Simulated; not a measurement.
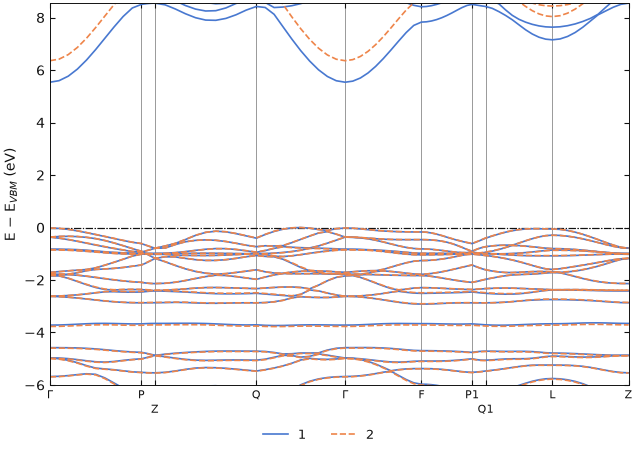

Band structures of SiO$_{2}$, space group R32 (No. 155), 9 atoms in the primitive cell (a = 7.951 Å, c = 7.850 Å (hexagonal axes)), by two methods on the same cell. Each is counted from its own valence-band top.

### Which curve is which? The methods: LDA, r2SCAN.

1 is LDA; 2 is r2SCAN. LDA gives a gap of 5.54 eV along the path and r2SCAN gives a gap of 6.36 eV along the path.

Settings. LDA: built-in PAW, no spin polarisation, no spin-orbit coupling, 5×5×5 k mesh, 420 eV cutoff, Fermi-Dirac smearing of 0.05 eV. r2SCAN: built-in PAW, no spin polarisation, no spin-orbit coupling, 5×5×5 k mesh, 500 eV cutoff, Fermi-Dirac smearing of 0.05 eV.

In reduced coordinates of the cell that was run, P is (0.442, −0.558, 0.442), Z is (0.5, −0.5, 0.5), Q is (0.383, 0.383, 0.383), F is (0.5, −0.5, 0), P1 is (0.558, −0.442, −0.442), Q1 is (0.617, −0.383, −0.383) and L is (0.5, 0, 0). The PAW data sets were made with another functional. LDA, GGA and most meta-GGA functionals understate gaps. The usual form of SiO2 is α-quartz.

Wall-clock times with 9 atoms in the input: LDA band structure, 19 s on 4 threads of Intel Xeon at 2.7 GHz; r2SCAN band structure, 27 s on 4 threads of Arm Neoverse V1. This isn't a like-for-like benchmark. The hosts were shared, so the times are rough. The program was a development build.
